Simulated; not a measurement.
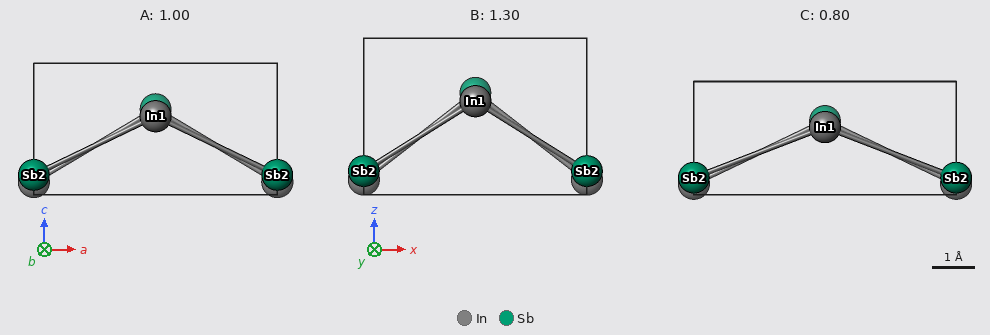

A scan of solid InSb (Imm2): the ratio of the cell's length along z to its lengths across, counted as 1 for the reference, is changed at fixed volume (a c/a path), with the atoms kept at their fractional coordinates. x, y and z are the Cartesian axes of the input. Style: ball-and-stick. Shown: the conventional cell (2 times the calculation's cell), along the b axis. Lengths and directions refer to the drawn axes.

Method: DFT PBEsol, scalar-relativistic, plane waves, PAW. Set-up: plane-wave cutoff 420 eV; k-point mesh 10 × 10 × 10; occupations gaussian; smearing width 0.15 eV; no spin polarisation. Energies (free energies at the smearing named) are counted from the cell as listed in its source, which wasn't relaxed.

Rank the frames from lowest to highest energy.

Answer. Lowest first: A (the relative ratio 1.00, 0.0 meV/atom), B (the relative ratio 1.30, 92.6 meV/atom), C (the relative ratio 0.80, 284.2 meV/atom). Over the whole scan: the lowest computed point lies at the relative ratio 1.05 (−2.5 meV/atom). The end points stand at 284.2 meV/atom (0.80) and 92.6 meV/atom (1.30). The unrelaxed reference is under a pressure of −2.9 GPa. The distortion keeps the space group Imm2. At the relative ratio 1.30 the cell of the drawing goes a 5.853 → 5.363 Å, b 6.159 → 5.643 Å, c 3.161 → 3.765 Å.

Cost: 9 of the runs behind this (PBEsol single point; inputs of 2 atoms) needed 25 to 32 s of wall time each (median 29 s), on one thread of Intel Xeon at 2.5 GHz (Skylake/Cascade Lake). Launch command: `dft run input.yaml --threads 1 --pin off --max-ram 2560MiB --backend cpu --events-out ev --progress --plain --runs-dir out`. The hosts were shared with other jobs. The program was a development build.
